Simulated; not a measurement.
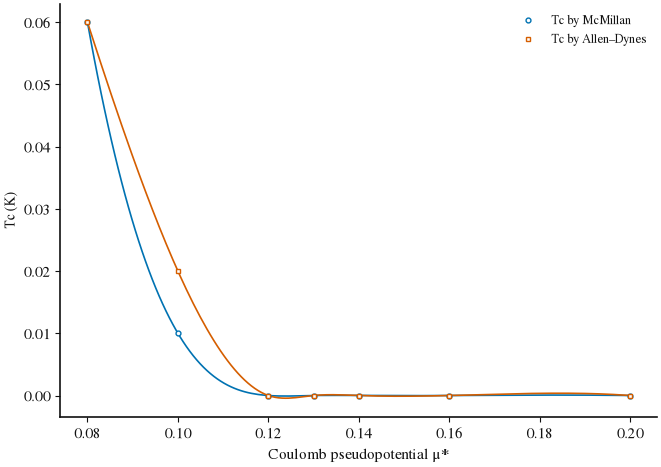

Computed with an electronic-structure code: plane-wave density functional theory, PAW datasets, Methfessel-Paxton smearing 0.2 eV: electron-phonon coupling from a displaced supercell and closed forms of the transition temperature against the Coulomb pseudopotential; spin fluctuations left out. Level: PBEsol, no spin polarisation.

PAW set soft_2; wave cutoff 420 eV; k mesh 14×14×8; supercell (2, 2, 2); fine mesh 28×28×16.

Cell as given: a = 2.769 Å, b = 2.769 Å, c = 4.547 Å, α = 90.00°, β = 90.00°, γ = 109.52°; 2 atoms.

Caption: Tc by McMillan and Tc by Allen–Dynes against Coulomb pseudopotential μ* for NbW, space group Cmmm (No. 65).

The Tc by McMillan falls from 0.06 K at Coulomb pseudopotential μ* 0.08 to 0.00 K at 0.20. The Tc by Allen–Dynes falls from 0.06 K at Coulomb pseudopotential μ* 0.08 to 0.00 K at 0.20. The electron-phonon coupling λ is 0.253. The logarithmic mean phonon energy is 20.9 meV. The density of states at the Fermi level, per spin, is 0.546 1/eV/cell.

Keep in mind: no spin-orbit coupling, which matters for these elements; not converged in the fine mesh; small supercell, couplings not converged in it.

Input file:
```
crystal:
  lattice:
    - [1.5976533436, -2.2615503205, 0.0]
    - [1.5976533436, 2.2615503205, 0.0]
    - [0.0, 0.0, 4.5473546807]
  atoms:
    - { symbol: Nb, position: [0.0, 0.0, 0.0] }
    - { symbol: W, position: [0.5, 0.5, 0.5] }
basis:
  ecutwfc: 420
  ecutrho_ratio: 4
kpoints:
  mp_grid: { grid: [14, 14, 8] }
hamiltonian:
  xc: pbesol
scf:
  occupations: { method: methfessel_paxton, width: 0.2 }
output: {}
phonons:
  supercell: [2, 2, 2]
  qpath:
    path:
      - [[0.0, 0.0, 0.0], [-0.5, 0.5, 0.0], [-0.37476495, 0.62523505, 0.0]]
      - [[0.37476495, 0.37476495, 0.0], [0.0, 0.0, 0.0], [0.0, 0.0, 0.5], [0.37476495, 0.37476495, 0.5]]
      - [[-0.37476495, 0.62523505, 0.5], [-0.5, 0.5, 0.5], [-0.5, 0.5, 0.0]]
      - [[0.0, 0.0, 0.0], [0.0, 0.5, 0.0], [0.0, 0.5, 0.5], [0.0, 0.0, 0.5], [-0.5, 0.5, 0.5]]
    npoints: 6
  electrical_resistivity: { mesh: [28, 28, 16], temperatures: [50, 100, 200, 300, 500] }
  superconductivity: { mesh: [28, 28, 16], eliashberg_equations: false }
```

Run as:
```bash
dft run input.yaml --threads 8 --pin off --max-ram 15360MiB --backend cpu --events-out ev --progress --plain --runs-dir out
```

Timing: the PBEsol phonon run behind this took 2.1 min on 8 threads of AMD EPYC 9R45 (Zen 5), with a peak memory of 5.1 GiB. The host was shared with other jobs. The program was a development build.
